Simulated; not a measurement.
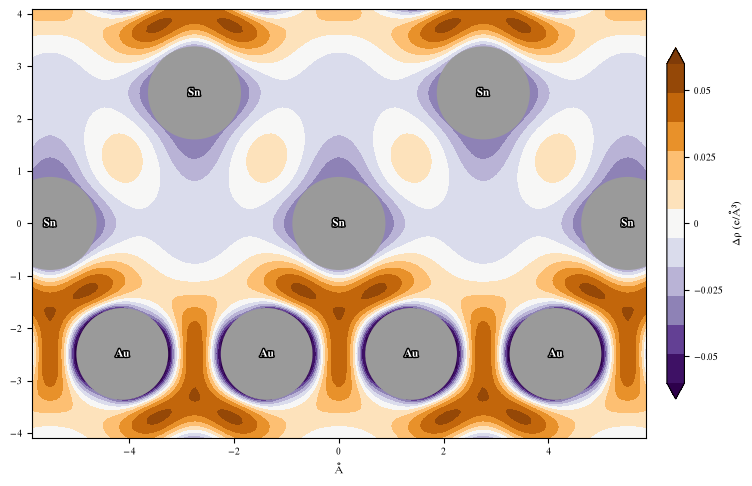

*SnAu. Bonding charge density, ρ(crystal) − Σ ρ(neutral atoms): a map on the (110) plane of the conventional cell, with grey discs over the atomic cores. Cores are masked to 0.9 Å (Sn) and 0.9 Å (Au).*

Space group P6_3/mmc; the calculation finds a residual pressure of about 6 GPa at this fixed cell.

Level of theory: DFT PBE, scalar-relativistic, plane waves, PAW.

In a PAW calculation such maps are meaningful between the atoms, not at the nuclei.

**Read the map: where is density gained and where lost?**

Au–Au (2.76 Å): Δρ is +0.05 e/Å³ at the midpoint.
- Au–Sn (2.85 Å): Δρ is +0.05 e/Å³ at the midpoint.
- Over the whole cell, outside the masked cores, the largest gain, 0.05 e/Å³, lies 1.4 Å from a gold nucleus and 1.5 Å from a tin one, and the largest loss lies at the edge of the masked core of Au.
- In all about 0.25 e an atom is rearranged against the free atoms.
- Bader charges: Sn +0.69 and Au −0.69 e. Among metals such charges hang on how the charge between the atoms is shared out.

The run behind this (4 atoms in its input) needed 50 s of wall time on one thread of Arm Neoverse N1, with a peak memory of 0.42 GiB. Command: `dft run input.yaml --threads 1 --pin off --max-ram 2560MiB --backend cpu --events-out ev --progress --plain --runs-dir out`. The host was shared with other jobs. The program was a development build.
